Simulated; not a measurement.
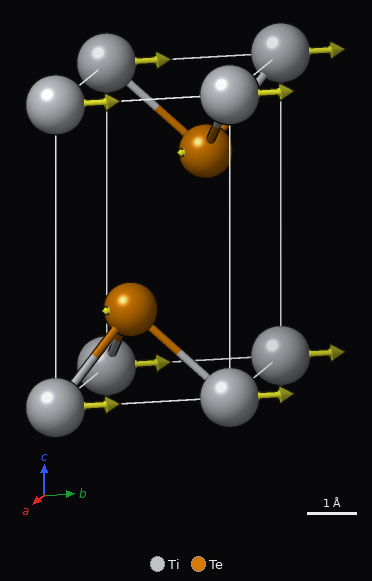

One vibrational mode of solid TiTe2 at the zone centre. Displacements are drawn as yellow arrows; their common scale and sign are arbitrary. A ball-and-stick model of the cell of the calculation, seen slightly off an axis.

Theory: DFT PBEsol, scalar-relativistic, plane waves, PAW.

Input file:
```yaml
crystal:
  lattice:
    - [3.6968374165, 0.0, 0.0]
    - [-1.8484187082, 3.2015551164, 0.0]
    - [0.0, 0.0, 6.4466902739]
  atoms:
    - { symbol: Ti, position: [0.0, 0.0, 0.0] }
    - { symbol: Te, position: [0.6666666667, 0.3333333333, 0.2673972011] }
    - { symbol: Te, position: [0.3333333333, 0.6666666667, 0.7326027989] }
basis:
  ecutwfc: 420
kpoints:
  mp_grid: { grid: [12, 12, 8] }
hamiltonian:
  xc: pbesol
scf:
  occupations: { method: fermi_dirac, width: 0.15 }
output:
  eigenvalues: true
phonons:
  method: dfpt
  eigenvectors: true
```

Launched with:
```bash
dft run input.yaml --threads 1 --pin off --max-ram 4096MiB --backend cpu --events-out ev --progress --plain --runs-dir out
```

The frequencies depend somewhat on the k-mesh and the smearing.

> Describe the mode and give its frequency.

This is the E_u mode (doubly degenerate; one member of the set is drawn) at 184 cm⁻¹, optical level 3 of 4, counted from below, infrared-active by symmetry. The Ti sublattice moves against the Te sublattice, along b; the kinetic energy is shared as Ti 84 %, Te 16 %. In this calculation the crystal has no gap, so free carriers would screen its infrared response.

Run time: the PBEsol phonon run behind this took 3.5 min of wall time on one thread of Intel Xeon Platinum 8375C (Ice Lake), with a peak memory of 2.5 GiB. The host was shared, so the time is rough. The program was a development build.
